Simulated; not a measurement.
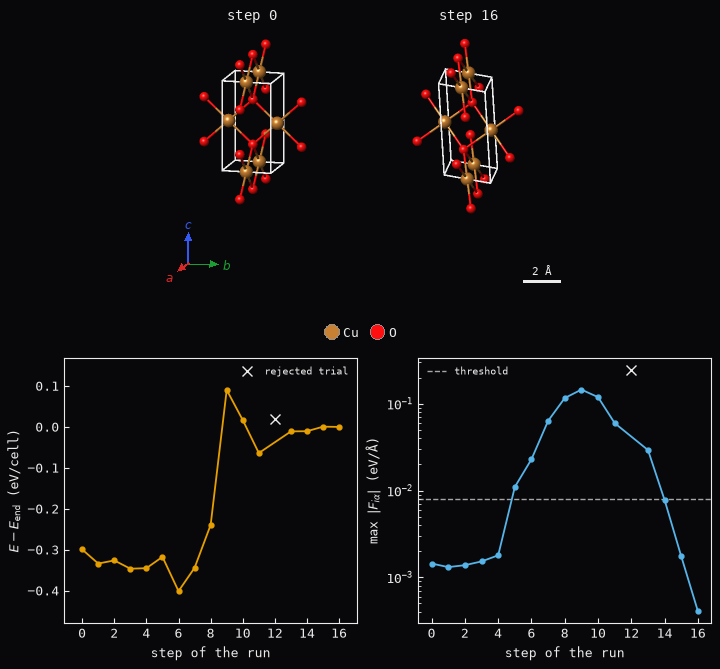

First and last geometry of a relaxation of a crystal of CuO (set up in C2/c), with the history of the run. A ball-and-stick model of the cell of the calculation, seen slightly off an axis.

Case: relaxed at 30 GPa.

Method: DFT PBE, scalar-relativistic, plane waves, PAW. (plane-wave cutoff 420 eV; k-point mesh 16 × 16 × 8; occupations gaussian; smearing width 0.1 eV; target pressure 30 GPa; no spin polarisation; cell and atoms relaxed; force threshold 0.008 eV/Å; at most 50 steps)

**Did the run converge, and what did it change?**

The run was cut off at its time limit before the program reported convergence, but its last step already meets the force threshold: the largest component is 0.00041 eV/Å against 0.008 eV/Å. The pressure is within 0.01 GPa of its target. Over 15 accepted moves (16 points after the start) the energy rises by 0.299 eV per cell of the calculation. With the target pressure of 30 GPa, the enthalpy E + pV changes by −0.169 eV per cell of the calculation. The largest force component goes from 0.0014 to 0.00041 eV/Å. The pressure goes from 33.50 to 29.99 GPa. The line search rejected the trial step at point 12 of the run, counted from 0. The largest moves relative to the cell, 0.36 Å, are those of O atoms. Cu stays in place. Cell: a = b 2.754 → 2.739 Å (−0.5 %), c 5.013 → 5.021 Å (+0.2 %), α 90.0° → 100.5°, β 90.0° → 100.5°, γ 89.9° → 75.5°. Volume −6.6 %. Among the contacts that change: Cu–O 1.862 → 1.897 Å. Among the angles between lasting bonds that change: Cu–O–Cu 117.1° → 150.9°, Cu–O–Cu 116.9° → 101.0°, Cu–O–Cu 116.9° → 105.8°. The space group (tolerance 0.01 Å) goes from P4_2/mmc (No. 131) to C2/c (No. 15). Cost: 11 min on 1 thread of Arm Neoverse V1 (shared host), peak memory 0.72 GiB.

```
step  E − E(0), meV/atom  largest force component, eV/Å  pressure, GPa  volume, Å³/atom      note
   0                0.00                         0.0014          33.50            9.502          
   1               -8.61                         0.0013          31.66            9.530          
   2               -6.71                         0.0014          30.44            9.508          
   3              -11.76                         0.0015          29.74            9.536          
   4              -11.45                         0.0018          29.78            9.534          
   5               -4.53                         0.0110          30.71            9.493          
   6              -25.46                         0.0230          26.42            9.592          
   7              -11.23                         0.0637          26.03            9.474          
   8               15.00                         0.1166          25.42            9.299          
   9               97.41                         0.1458          34.47            8.840          
  10               78.98                         0.1193          32.03            8.904          
  11               58.86                         0.0599          27.91            8.980          
  12               79.65                         0.2466          25.46            8.872  rejected
  13               72.09                         0.0293          29.50            8.896          
  14               72.22                         0.0077          29.71            8.891          
  15               74.97                         0.0017          30.08            8.876          
  16               74.84                         0.0004          29.99            8.876
```
